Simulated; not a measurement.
Run report: Ga3Sb, single-point calculation

The run: single-point calculation of Ga3Sb (Immm, 4 atoms in the cell). Method and program: DFT PBEsol, scalar-relativistic, plane waves, PAW, no spin polarisation.

The structure derives from a Materials Project entry. It belongs to a series of runs on one base structure; here: strain -0.1000 x Voigt [1, -1, 0, 0, 0, 0], atoms carried along. Figures and captions count atoms from 1; the log counts them from 0 in places.

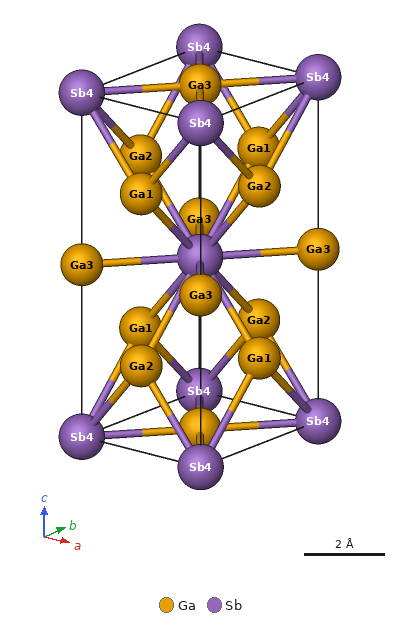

*The structure (ball-and-stick view of the cell 2 times as large as that of the calculation, set on its symmetry axes, seen at an oblique angle; atoms are numbered from 1 in the order of the input). An atom can appear more than once, as a periodic image.*

### Results in brief

| quantity | value |
| --- | --- |
| outcome | converged |
| space group (tolerance 0.01 Å) | Immm (71) |
| electrons treated | 54 |
| free energy | −17637.3852 eV |
| Fermi energy | 10.550 eV |
| gap on the k-point mesh | none (metallic) |
| pressure | 0.22 GPa |
| largest force (length of the vector) | 0.164 eV/Å |
| hardware | 1 thread of Intel Xeon (Sapphire Rapids), 32 GiB of memory available, shared host |
| wall time | 1.7 min |
| peak memory | 1.3 GiB |

### Input
```yaml
crystal:
  lattice:
    - [-1.9163827112, 2.3422455358, 4.545289132]
    - [1.9163827112, -2.3422455358, 4.545289132]
    - [1.9163827112, 2.3422455358, -4.545289132]
  atoms:
    - { symbol: Ga, position: [0.75, 0.25, 0.5] }
    - { symbol: Ga, position: [0.25, 0.75, 0.5] }
    - { symbol: Ga, position: [0.5, 0.5, 0.0] }
    - { symbol: Sb, position: [0.0, 0.0, 0.0] }
basis:
  ecutwfc: 420
kpoints:
  mp_grid: { grid: [16, 16, 16] }
hamiltonian:
  xc: pbesol
scf:
  occupations: { method: gaussian, width: 0.15 }
output:
  forces: true
  stress: true
  eigenvalues: true
  write_density: true
  write_potential: true
  elf: true
  volumetric_format: npy
```

Launch command:
```bash
dft run input.yaml --threads 1 --pin off --max-ram 2560MiB --backend cpu --events-out ev --progress --plain --runs-dir out
```

### Log
```
Engine: dft, x86_64-unknown-linux-gnu
Pseudopotentials: kind: paw
Pseudopotential: Ga, paw, valence charge 13, recommended cutoff 420 eV (normal), Ga.paw
Pseudopotential: Sb, paw, valence charge 15, recommended cutoff 420 eV (normal), Sb.paw
Functional definition: PBEsol
  exchange = pbesol_x
  correlation = pbesol_c
Crystal: 4 atoms, lattice volume = 81.609 Å³
Basis set: ecut = 420 eV, 1567 PW (Γ), exchange–correlation on 80×80×80 points (8 copies of the dense FFT grid, shifted against one another)
Bands: 33, of which v1, the nominal top of the filled ones, is band 27 counted from 1 (26 counted from 0)
Symmetry: 8 space group operations
Space group: Immm (ITA 71), of the structure as read, at distance tolerance 4.3e-5 Å
k-points: 621 of 4096
Non-local potential: Ga, projectors of the file, l = 0: 2, l = 1: 2, l = 2: 3, l = 3: 1
Non-local potential: Sb, projectors of the file, l = 0: 2, l = 1: 2, l = 2: 2, l = 3: 2
PAW form: soft (Blöchl's): semilocal exchange-correlation on the pseudo side does not see the compensation charge
PAW frozen core: Ga, regenerated for the run's functional, and the local potential with it (the file was generated under x = pbe(κ = 0.804, μ = 0.2195149727645171), c = pbe(β = 0.06672455060314922))
PAW frozen core: Sb, regenerated for the run's functional, and the local potential with it (the file was generated under x = pbe(κ = 0.804, μ = 0.2195149727645171), c = pbe(β = 0.06672455060314922))
PAW one-centre angular grid: Ga, 590 points (default); XC on 64 Gauss nodes
PAW one-centre angular grid: Sb, 590 points (default); XC on 64 Gauss nodes
Initial density: superposition of atomic densities (neutral atoms: chi_scale 0, normalization atom), corrected by the library's trained network
Initial wavefunctions: pseudopotential atomic-orbital guess
Functional: x = pbesol(κ = 0.804, μ = 0.12345679012345678), c = pbesol(β = 0.046)
SCF iter   1: F=—  HF=-17637.389582 eV  |F-HF|=—  |Δ(HF+E_count)|=         —  Δρ=1.95e-3  dr2=2.91e-3  ethr=1.77e-3  ⟨swp⟩=6.3  Hψ=81916  notcnv=0  defer=8
preconditioner: auto → Kerker (q_TF=auto, 2.547 Å⁻¹)  [metal: Δε(μ)=0.002 eV  Ē_g=17.922 eV  σ=0.150 eV  W_gap=0.01  n_scr=26 (ndim 8)  ℏωp=30.2 eV  f_vac=0.000  D(μ)=1.64/eV (n_scr^D=10)]
SCF iter   2: F=—  HF=-17637.385581 eV  |F-HF|=—  |Δ(HF+E_count)|=   4.00e-3  Δρ=1.14e-3  dr2=9.70e-4  ethr=5.39e-6  ⟨swp⟩=2.0  Hψ=37773  notcnv=0  defer=8
SCF iter   3: F=—  HF=-17637.385266 eV  |F-HF|=—  |Δ(HF+E_count)|=   3.15e-4  Δρ=3.05e-4  dr2=1.44e-4  ethr=1.80e-6  ⟨swp⟩=2.0  Hψ=35548  notcnv=0  defer=8
SCF iter   4: F=—  HF=-17637.385222 eV  |F-HF|=—  |Δ(HF+E_count)|=   4.41e-5  Δρ=1.08e-4  dr2=1.58e-5  ethr=2.66e-7  ⟨swp⟩=2.2  Hψ=25200  notcnv=0  defer=8
SCF iter   5: F=—  HF=-17637.385221 eV  |F-HF|=—  |Δ(HF+E_count)|=   1.65e-6  Δρ=3.95e-5  dr2=1.05e-6  ethr=2.93e-8  ⟨swp⟩=2.0  Hψ=33503  notcnv=0  defer=8
SCF iter   6: F=—  HF=-17637.385221 eV  |F-HF|=—  |Δ(HF+E_count)|=   2.24e-7  Δρ=2.88e-5  dr2=3.94e-7  ethr=1.95e-9  ⟨swp⟩=2.0  Hψ=33532  notcnv=0  defer=8
SCF iter   7: F=-17637.385220 eV  HF=-17637.385220 eV  |F-HF|=3.10e-8  |Δ(HF+E_count)|=   5.06e-7  Δρ=6.57e-6  dr2=3.20e-8  ethr=1.85e-10  ⟨swp⟩=9.8  Hψ=154120  notcnv=0
SCF 1 converged in 7 iterations: F = -17637.385220 eV  dr2 = 3.20e-8
  greatest PAW one-centre occupation: 0.996 electrons in one spin orbital (limit 2), on the Sb atom at site 3 (counted from 0), in its partial waves of l = 2
```

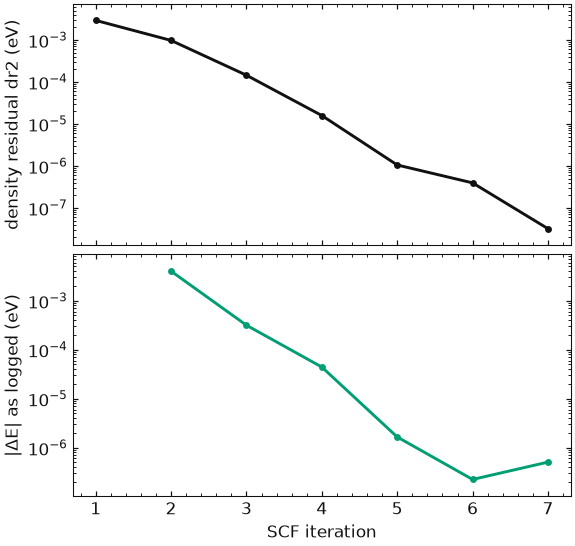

*Convergence of the self-consistent field: density residual dr2 and size of the energy change against the SCF iteration.*

The residual falls at every step.

```
SCF converged after 7 iterations
Free energy (F): -17637.385220 eV
Harris-Foulkes:  -17637.385220 eV  (|F-HF|=3.10e-8)
Internal energy: -17637.366642 eV  (E = F + TS)
E sigma→0 (E₀):  -17637.375931 eV
Entropy (-TS):   -0.018578 eV (-4.645 meV/atom)
Fermi energy:    10.550165 eV
--- Per-component energies (eV) ---
  E_band       = -232.914900
  E_kinetic    = 552.840014
  E_local      = -6734.480097  (includes V_loc(G=0)·N_el)
  E_nonlocal   = 1633.101027
  E_hartree    = 3148.078822
  E_xc         = -345.365821
  E_vxc        = -273.129187  (∫ρ·V_xc dr)
  E_paw        = -10336.166595  (= ΣΔE_a)
  E_vpaw       = -1707.392948  (= ΣTr[D̂ρ^β])
  E_aug_tail   = -0.000359  (compensation charges beyond the density's cutoff)
  E_ewald      = -5558.294424
  E_core_change = 2.920790  (= ΣΔE_core)
  E_smearing   = -0.018578  (= −TS)
  E_closure    = -0.000000  (closes the sum)
  Σ components = -17637.385220   (vs F -17637.385220, Δ=0.00e0)
--- Forces (eV/Å), atoms counted from 1 ---
  atom   1  Ga     0.00000000     0.00000000    -0.16365283
  atom   2  Ga     0.00000000     0.00000000     0.16365283
  atom   3  Ga     0.00000000     0.00000000    -0.00000000
  atom   4  Sb     0.00000000     0.00000000     0.00000000
  max |Σ_I F_I| component: 2.78e-17 eV/Å
--- Stress (GPa, compression-positive) ---
        0.849151       0.000000       0.000000
        0.000000      -0.304847       0.000000
        0.000000       0.000000       0.118261
  P = ⅓ Tr σ = 0.2209 GPa (2.209 kbar)
--- Band table (eV; the first three rows and the last of 621) ---
  k-point 0: bands = ["-18.5303", "-18.5242", "-18.5045", "-18.4997", "-18.4989", "-4.3967", "-4.3724", "-4.3435", "-4.3383", "-4.3142", "-4.2930", "-4.2866", "-4.2704", "-4.2548", "-4.2359", "-4.1993", "-4.1961", "-4.1644", "-4.1311", "-4.1000", "-1.5841", "5.2451", "6.3603", "7.2391", "7.6054", "7.8605", "9.0370", "10.0121", "11.5838", "12.5056", "12.5715", "14.6867", "15.8816"]
  k-point 1: bands = ["-18.5302", "-18.5242", "-18.5048", "-18.4999", "-18.4982", "-4.3928", "-4.3690", "-4.3444", "-4.3334", "-4.3143", "-4.3022", "-4.2767", "-4.2705", "-4.2539", "-4.2349", "-4.2014", "-4.1981", "-4.1659", "-4.1342", "-4.1054", "-1.5208", "5.1448", "6.3912", "6.8985", "7.5350", "8.1257", "9.4725", "9.6753", "10.8807", "13.0260", "13.4479", "14.1436", "15.5409"]
  k-point 2: bands = ["-18.5300", "-18.5242", "-18.5054", "-18.5005", "-18.4961", "-4.3854", "-4.3566", "-4.3449", "-4.3220", "-4.3192", "-4.3088", "-4.2705", "-4.2622", "-4.2516", "-4.2322", "-4.2079", "-4.2051", "-4.1703", "-4.1444", "-4.1172", "-1.3311", "4.8616", "6.3791", "6.7253", "7.1915", "8.2825", "9.5495", "9.6698", "10.7636", "12.6167", "14.2400", "14.7702", "15.4789"]
  k-point 620: bands = ["-18.5303", "-18.5240", "-18.5044", "-18.4996", "-18.4990", "-4.4070", "-4.3924", "-4.3852", "-4.3814", "-4.3359", "-4.3194", "-4.2668", "-4.2239", "-4.2157", "-4.2080", "-4.1789", "-4.1761", "-4.1527", "-4.1312", "-4.0996", "-0.4908", "1.3478", "5.5738", "6.2383", "8.6761", "9.3223", "11.9296", "12.5067", "14.8454", "14.9493", "15.3091", "15.8776", "16.3432"]
```

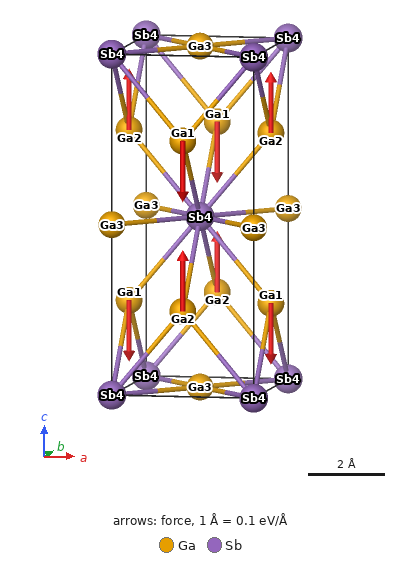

*Forces on the atoms as red arrows (ball-and-stick view of the cell 2 times as large as that of the calculation, set on its symmetry axes, seen slightly off an axis; atoms are numbered from 1 in the order of the input).*

The largest act on Ga1, Ga2 (0.16 eV/Å). The geometry is not a stationary point of this energy.

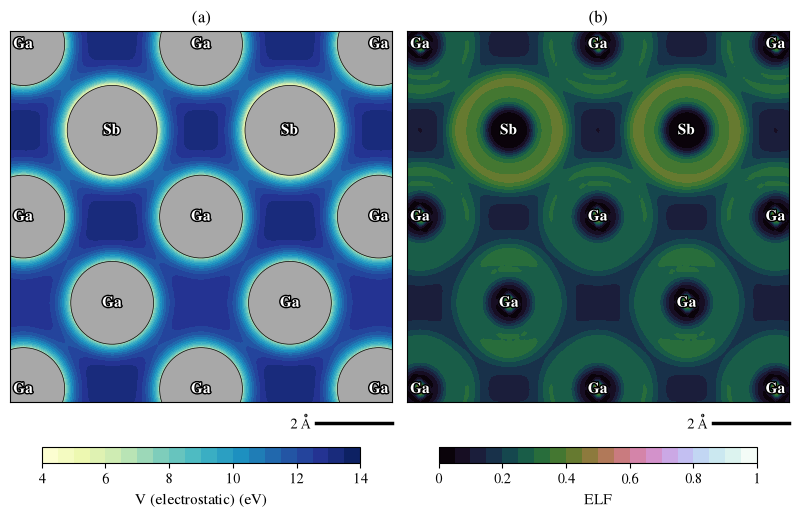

*(a) electrostatic potential (local pseudopotential plus Hartree) felt by an electron; (b) electron localisation function on the (100) plane of the conventional cell. Grey discs, where drawn, cover atomic cores.*

Atoms in the plane: Ga and Sb. Ga–Sb (3.26 Å): the ELF is about 0.25 at the midpoint (no localised pair between them). The strong features right at Ga lie inside the PAW spheres (semicore, d or f shells) and say nothing about bonding. Outside the cores the potential energy rises away from the atoms and is highest about 1.9 Å from the nearest atoms; outside the discs it spans about 9 eV, and its zero is arbitrary. The plotted fields are those of the smooth pseudo-waves, so they aren't physical inside the PAW spheres.
